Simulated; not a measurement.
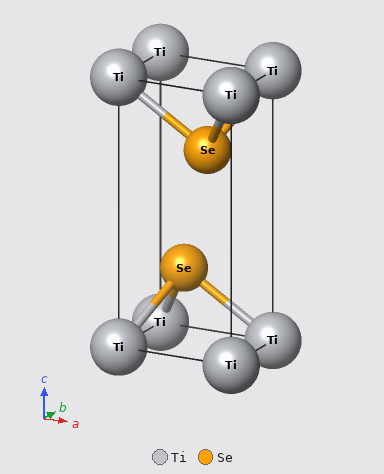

The crystal in a ball-and-stick representation, seen slightly off an axis. Atoms at the boundary of the conventional unit cell (the box) are drawn once for each face, edge or corner they touch.

Q: Determine the stoichiometry.

A: TiSe2. The cell holds 1 Ti, 2 Se, counting shared atoms by their share.

Q: Lattice type?

A: Primitive hexagonal lattice; the crystal system is trigonal.

Q: Name the space group.

A: P-3m1 (No. 164), with Ti on 1a and Se on 2d.

Q: What structure family is shown?

A: Cadmium iodide (CdI₂, 1T) type.

Q: How many neighbours does Se have, and of what kind?

A: Each Se has three Ti in a trigonal pyramidal arrangement.

Q: Does the bonding give isolated units, chains, sheets or a framework?

A: The contacts within bonding distance build TiSe2 layers parallel to (001).

The initial geometry was an entry, possibly a prediction, of the Crystallography Open Database. The cell was then strained or its atoms displaced on purpose. It went into a calculation with the program.

Timing: the run behind this (3 atoms in its input) took 11 s on one thread of Intel Xeon Platinum 8375C (Ice Lake), with a peak memory of 0.53 GiB. Command: `dft run input.yaml --threads 1 --pin off --max-ram 6144MiB --backend cpu --events-out ev --progress --plain --runs-dir out`. The host was shared, and the program was a development build.
